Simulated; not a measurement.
System: SnF₄, space group I4/mmm (No. 139).

Starting cell:
```xyz
5
Lattice="-2.0250 2.0250 3.9650 2.0250 -2.0250 3.9650 2.0250 2.0250 -3.9650" Properties=species:S:1:pos:R:3 pbc="T T T"
Sn    0.0000    0.0000    0.0000
F     0.0000    0.0000    1.8794
F     0.0000    0.0000    6.0506
F     0.0000    2.0250    0.0000
F     2.0250    0.0000    0.0000
```

How it was computed, with an electronic-structure code: one atom of a crystal moved over a plane, all else fixed, by plane-wave density functional theory with PAW datasets, free energies less that of the undisturbed cell. Level: PBEsol, no spin polarisation.

```json
{"setting": "wave cutoff", "value": "420 eV"}
{"setting": "k mesh", "value": "8×8×8"}
{"setting": "occupations", "value": "Gaussian"}
{"setting": "smearing width", "value": "0.05 eV"}
{"setting": "k shift", "value": "(0, 0, 0) (mesh steps)"}
{"setting": "start", "value": "as given"}
{"setting": "moved atom", "value": "4"}
{"setting": "direction 1", "value": "(0.7071, 0.7071, 0) (Cartesian unit vector)"}
{"setting": "direction 2", "value": "(0, 0, 1) (Cartesian unit vector)"}
```

Predict the map of the energy change over displacement d2 and displacement d1. The grid: displacement d2 −0.2, −0.1, 0, 0.1, 0.2 Å; displacement d1 −0.2, −0.1, 0, 0.1, 0.2 Å.

At the origin the energy is lower than all eight neighbouring grid points, so a minimum lies at or close to the given structure. The energy change is least, 0.0000 eV/cell, at displacement d2 of 0 Å and displacement d1 of 0 Å, and largest, 0.2532 eV/cell, at displacement d2 of −0.2 Å and displacement d1 of −0.2 Å (and at equivalent points). Near the origin the softest direction lies along displacement d2; the curvature across the valley is 4.7 times that along it.

Energy change (eV/cell); rows displacement d1 (Å), columns displacement d2 (Å):
|  | −0.2 | −0.1 | 0 | 0.1 | 0.2 |
| --- | --- | --- | --- | --- | --- |
| −0.2 | 0.2532 | 0.2248 | 0.2159 | 0.2248 | 0.2532 |
| −0.1 | 0.0973 | 0.0637 | 0.0529 | 0.0637 | 0.0973 |
| 0 | 0.0466 | 0.0113 | 0.0000 | 0.0113 | 0.0466 |
| 0.1 | 0.0973 | 0.0637 | 0.0529 | 0.0637 | 0.0973 |
| 0.2 | 0.2532 | 0.2248 | 0.2159 | 0.2248 | 0.2532 |

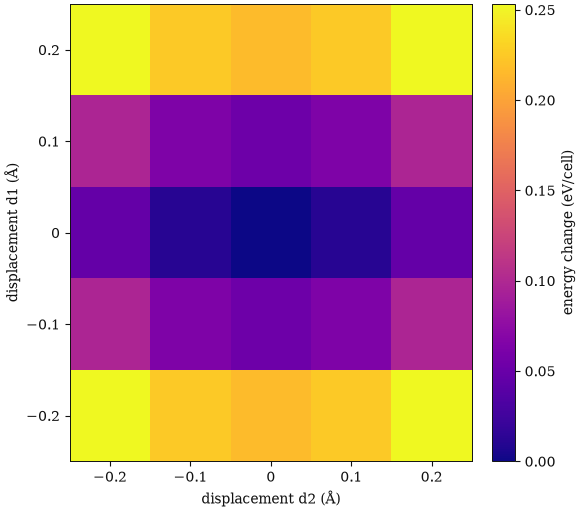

Keep in mind: reference crystal is not relaxed.

Time and hardware: 9 of the runs behind this (PBEsol single point; inputs of 5 atoms) took 6 to 66 s of wall time each (median 37 s), on one thread of Arm Neoverse V1. Launch command: `dft run input.yaml --threads 1 --pin off --max-ram 2560MiB --backend cpu --events-out ev --progress --plain --runs-dir out`. The hosts were shared, so the times are rough. The program was a development build.
